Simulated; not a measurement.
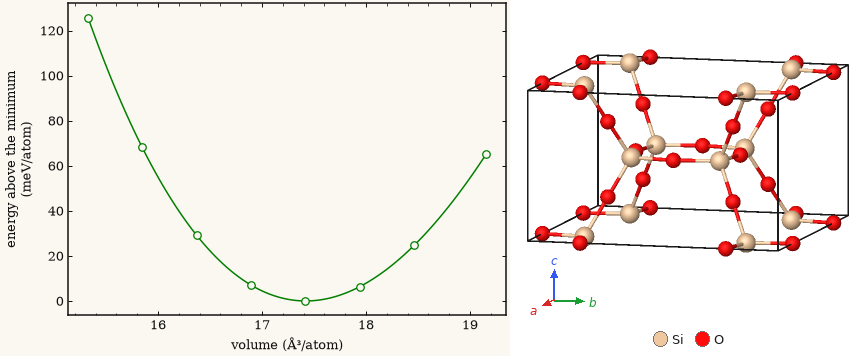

The figure shows the energy above the minimum against volume for SiO₂, space group I4/mmm (No. 139). The conventional cell is drawn beside the plot.

Structure:
```yaml
crystal:
  lattice:
    - [-4.46937, 4.46937, 2.61574]
    - [4.46937, -4.46937, 2.61574]
    - [4.46937, 4.46937, -2.61574]
  atoms:
    - { symbol: Si, position: [0.17696, 0.17696, 0.35393] }
    - { symbol: Si, position: [0.82304, 0.17696, 0.00000] }
    - { symbol: Si, position: [0.17696, 0.82304, 0.00000] }
    - { symbol: Si, position: [0.82304, 0.82304, 0.64607] }
    - { symbol: O, position: [0.50000, 0.50000, 0.50000] }
    - { symbol: O, position: [0.00000, 0.50000, 0.00000] }
    - { symbol: O, position: [0.50000, 0.00000, 0.00000] }
    - { symbol: O, position: [0.00000, 0.00000, 0.50000] }
    - { symbol: O, position: [0.00000, 0.20884, 0.20884] }
    - { symbol: O, position: [0.79116, 0.00000, 0.79116] }
    - { symbol: O, position: [0.20884, 0.00000, 0.20884] }
    - { symbol: O, position: [0.00000, 0.79116, 0.79116] }
```

Method: third-order Birch-Murnaghan fit to density functional energies at scaled volumes of the given relaxed cell, shape and atoms relaxed at each volume (as far as symmetry leaves them free); energies count from the fitted minimum; plane waves with PAW datasets, Γ-centred k mesh. Level: r2SCAN, no spin polarisation.

wave cutoff 500 eV; k mesh 6×6×6; occupations Gaussian; smearing width 0.02 eV.

From this curve and the settings, what does the calculation give for the pressure and gap on the k mesh at the same points?

The pressure falls from 20.52 GPa at volume 15.327 Å³/atom to −11.20 GPa at 19.158 Å³/atom, and changes sign near 17.42 Å³/atom. The gap on the k mesh stays open and runs from 5.910 eV at volume 15.327 Å³/atom to 5.712 eV at 19.158 Å³/atom, with its largest value, 6.096 eV, at 16.894 Å³/atom.

```
volume (Å³/atom)  pressure (GPa)  gap on the k mesh (eV)
          15.327           20.52                   5.910
          15.849           14.74                   6.022
          16.372            9.31                   6.079
          16.894            4.39                   6.096
          17.417            0.00                   6.076
          17.939           -3.89                   6.008
          18.462           -7.30                   5.908
          19.158          -11.20                   5.712
```

Wall time of the runs with 12 atoms in the input, where recorded: r2SCAN cell relaxation, 48 s on 2 threads of Intel Xeon 6975P-C (Granite Rapids); r2SCAN fixed-volume relaxation (7 runs), 79 s to 1.7 min each on 2 threads of Arm Neoverse V2. Launch command: `dft run input.yaml --threads 2 --pin off --max-ram 5120MiB --backend cpu --events-out ev --progress --plain --runs-dir out`. The times give a sense of scale, and aren't a controlled comparison. The hosts were shared with other jobs. The program was a development build.
